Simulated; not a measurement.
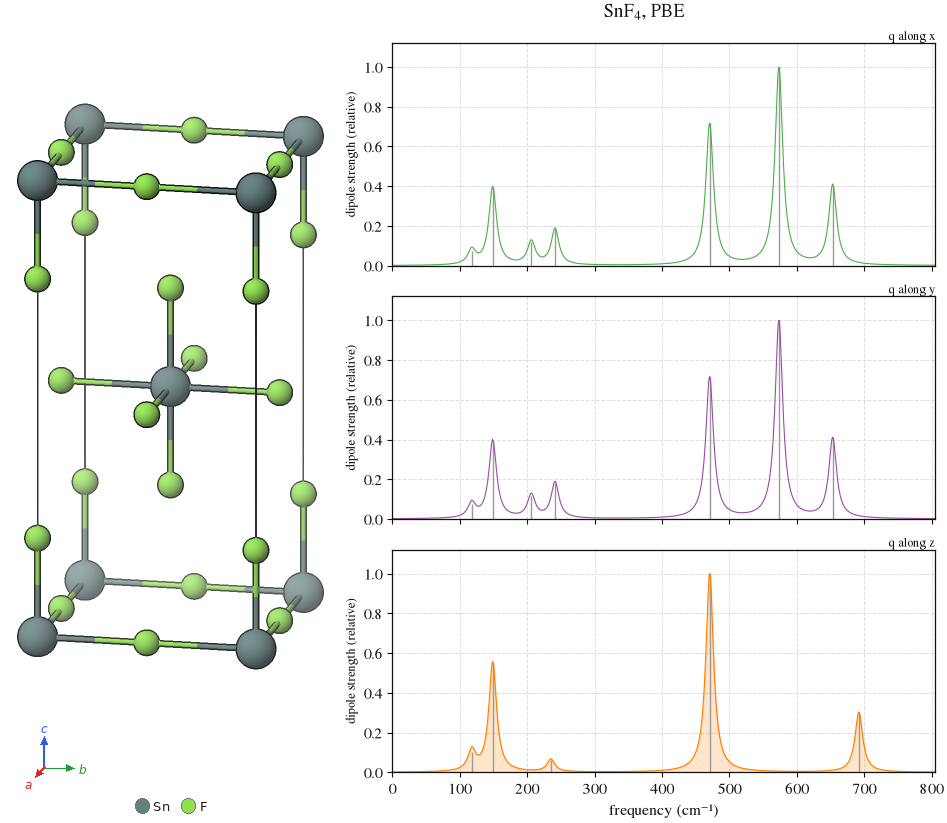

Computed with an electronic-structure code: optical phonons of an insulator on the approach to the zone centre along x, y and z with the field of polar modes, imaginary frequencies are negative; plane waves with PAW datasets. Level: PBE, no spin polarisation.

- wave cutoff: 420 eV
- k mesh: 8×8×8
- occupations: fixed
- pressure: 0 GPa

The given structure:
```
Sn F
1.0
    -2.08041    2.08041    4.39521
     2.08041   -2.08041    4.39521
     2.08041    2.08041   -4.39521
Sn F
1 4
Direct
  0.00000 0.00000 0.00000
  0.21599 0.21599 0.00000
  0.78401 0.78401 0.00000
  0.50000 0.00000 0.50000
  0.00000 0.50000 0.50000
```

Caption: Polar optical modes, transverse and longitudinal, for each direction of approach to the zone centre for SnF₄, space group I4/mmm (No. 139). Lines are broadened by Lorentzians of 14 cm⁻¹ full width; each panel is scaled to its strongest line. The conventional cell is drawn beside the plot.

Along x the polar lines lie at 117.7, 148.8, 206.1, 241.3, 470.6, 573.3, 653.1 cm⁻¹; along y the polar lines lie at 117.7, 148.8, 206.1, 241.3, 470.6, 573.3, 653.1 cm⁻¹; along z the polar lines lie at 117.7, 148.8, 235.2, 470.6, 691.9 cm⁻¹ (lines above 2 % of the strongest).

Input file:
```
crystal:
  lattice:
    - [-2.0804125748, 2.0804125748, 4.3952121152]
    - [2.0804125748, -2.0804125748, 4.3952121152]
    - [2.0804125748, 2.0804125748, -4.3952121152]
  atoms:
    - { symbol: Sn, position: [0.0, 0.0, 0.0] }
    - { symbol: F, position: [0.2159925205, 0.2159925205, 0.0] }
    - { symbol: F, position: [0.7840074795, 0.7840074795, 0.0] }
    - { symbol: F, position: [0.5, 0.0, 0.5] }
    - { symbol: F, position: [0.0, 0.5, 0.5] }
basis:
  ecutwfc: 420
kpoints:
  mp_grid: { grid: [8, 8, 8] }
hamiltonian:
  xc: pbe
scf:
  occupations: { method: fixed }
output:
  eigenvalues: true
phonons:
  method: dfpt
  dielectric: true
  rigid_motions: translations
  eigenvectors: true
```

Launched with:
```bash
dft run input.yaml --threads 1 --pin off --max-ram 2560MiB --backend cpu --events-out ev --progress --plain --runs-dir out
```

The PBE phonon run behind this took 14 min of wall time on one thread of Arm Neoverse V2, with a peak memory of 1.8 GiB. The host was shared, and the program was a development build.
